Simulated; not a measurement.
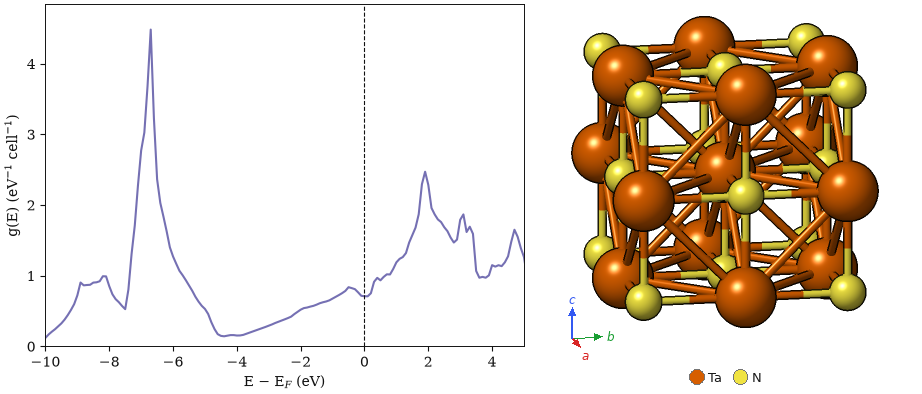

Density of states, beside the structure. Energies are counted from the Fermi level.

The material is rocksalt TaN, space group Fm-3m (No. 225), 2 atoms in the primitive cell; cubic a = 4.423 Å.

Level of theory: PBEsol, built-in PAW, no spin polarisation, no spin-orbit coupling, 10×10×10 k mesh in the self-consistent step, 420 eV cutoff, Fermi-Dirac smearing of 0.05 eV.

### What is the density of states at the Fermi level?

It is a metal. The density of states at the Fermi level is about 0.73 per eV and cell (mean within 0.25 eV), or 0.36 per atom.

The density of states comes from the program's own step for it, whose mesh and broadening can differ from those of the self-consistent step. Spin-orbit coupling is left out, which matters for Ta. The PAW data sets were made with another functional. The cell is at −11 GPa in this functional. The usual form of TaN is the ε phase (P-62m).

Cost: the run behind this (2 atoms in its input) took 1.5 s on 2 threads of Arm Neoverse V1, with a peak memory of 0.29 GiB. Command: `dft run input.yaml --threads 2 --pin off --max-ram 5632MiB --backend cpu --events-out ev --progress --plain --runs-dir out`. The host was shared, and the program was a development build.
